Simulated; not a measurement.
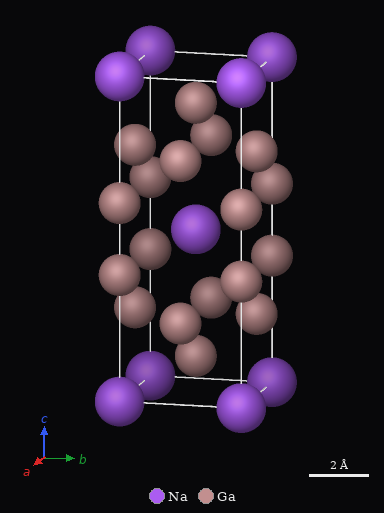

The figure gives a spheres-only picture of the atoms, viewed slightly off an axis. The conventional unit cell is drawn as a box.

NaGa$_{4}$, space group I4/mmm (No. 139), a = 4.273 Å, b = 4.273 Å, c = 11.336 Å, α = 90.00°, β = 90.00°, γ = 90.00°. Its origin is a structure as deposited in the Crystallography Open Database. Earlier steps of the study may have refined or changed the cell and positions. It was the input of a calculation with the program.

This one geometry was computed with an electronic-structure code (DFT, plane waves, PAW) at four levels of theory: PBE, r2SCAN, PBE with spin-orbit coupling and LDA.

Which level gives the highest pressure at this volume, and what does that say about its equilibrium volume?

Highest: PBE (0.0 GPa) and PBE with spin-orbit coupling (0.0 GPa), which points to the largest equilibrium volume. Lowest, with the smallest volume: LDA (-4.4 GPa). Levels within 0.5 GPa of each other can't be told apart.

How does the band gap change with the level of theory?

All levels give a metal.

Collect the results in a table.

| level | cutoff (eV) | k-mesh of the run's cell | gap (eV) | pressure (GPa) |
| --- | --- | --- | --- | --- |
| PBE | 420 | 12×12×12 | metal | 0.0 |
| r2SCAN | 500 | 12×12×12 | metal | -2.6 |
| PBE with spin-orbit coupling | 420 | 12×12×12 | metal | 0.0 |
| LDA | 420 | 12×12×12 | metal | -4.4 |

Gaps are taken on the k-mesh, the band path or extra points of each run.

Wall time of the runs with 5 atoms in the input: LDA single point, 2.1 min; PBE single point, 2.2 min; r2SCAN single point, 3.7 min; PBE single point with spin-orbit coupling, 6.3 min. They ran on one thread (processor not recorded). The times give a sense of scale, and aren't a controlled comparison. The program was a development build.
